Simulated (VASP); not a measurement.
## Electronic structure of Ti in real space

The calculation's input:

```
SYSTEM = Ti
ALGO = Fast ; EDIFF = 1E-6
ENCUT = 520 ; GGA = CA
ISIF = 2 ; ISMEAR = 0
LASPH = .True. ; LCHARG = .True.
LELF = .True. ; LREAL = .False.
LVHAR = .True. ; LWAVE = .False.
NBANDS = 12 ; NELM = 100
PREC = Accurate ; SIGMA = 0.15
```

Command:

```sh
cat potpaw_LDA.64/Ti_sv/POTCAR > POTCAR
mpirun -np 1 vasp_std > vasp.out
```

Below, planes, directions and counts refer to the conventional cell (a = 2.87 Å, b = 2.87 Å, c = 3.76 Å, α = 90.00°, β = 90.00°, γ = 90.00°).

Space group I4/mmm; changed on purpose from its base cell (strain -0.0750 x Voigt [0, 0, 1, 0, 0, 0], atoms carried along); computed pressure about 4 GPa in this cell.

Computed with Kohn-Sham DFT of a periodic cell, LDA, VASP PAW LDA potentials, recommended in VASP.

In a PAW calculation such maps are meaningful between the atoms, not at the nuclei.

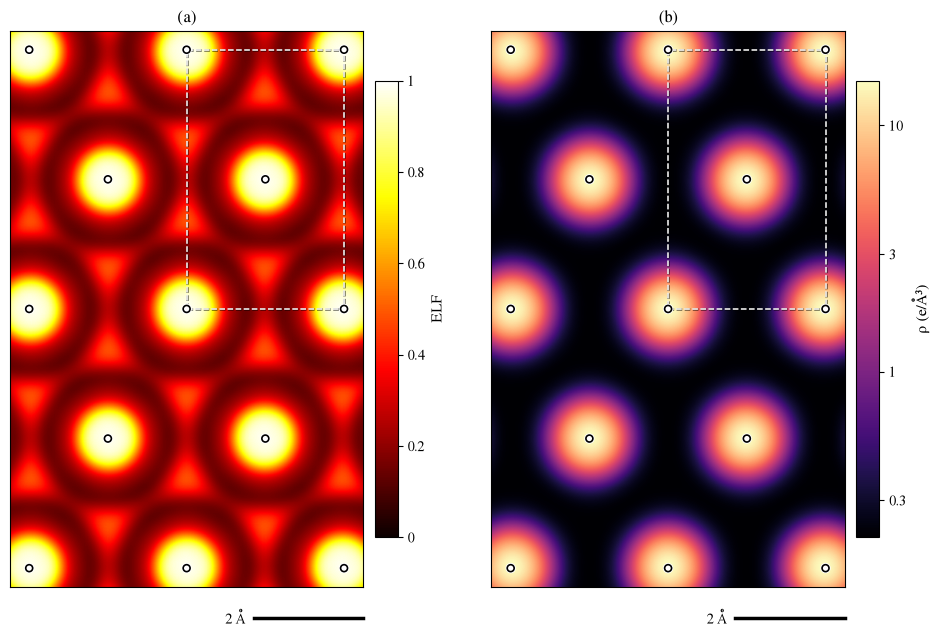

Figure 1. (a) electron localisation function; (b) valence charge density (pseudo) on the (101) plane of the conventional cell. Circles mark the nuclei in the plane (Ti).

**Interpret the plot.**

The section cuts through Ti sites. Ti–Ti (2.77 Å): the density is about 0.22 e/Å³ at the midpoint; the ELF is about 0.20 at the midpoint; no localised pair shows between them. Ti–Ti (2.87 Å): ρ at the midpoint is about 0.21 e/Å³; the ELF is about 0.25 at the midpoint: no localised pair shows between them. Between the atoms the lowest density in this plane is 0.21 e/Å³. The features right at Ti lie inside the PAW spheres, where the map follows smoothed inner orbitals and isn't to be read closely.

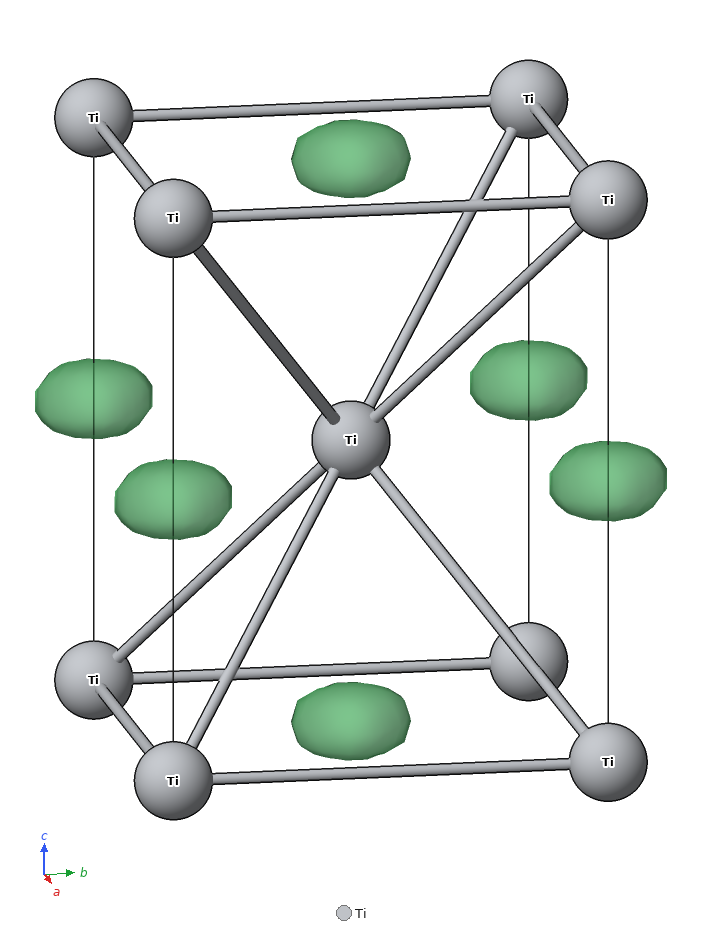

Figure 2. Isosurface of the electron localisation function at 0.65 (green), seen slightly off an axis. Core shells and regions of very low density are left out. Sticks mark near contacts.

**Where are the electrons localised?**

The surface consists of two pockets between the atoms, centred on no nucleus (multi-centre or interstitial), counted in one cell of 2 atoms. Regions shared between cells count once. There are no localised bonds or lone pairs at this value.

Cost: the LDA single point behind this took 2.2 min of wall time on one MPI rank of AMD EPYC 9R45 (Zen 5). The host was shared, so the time is rough.
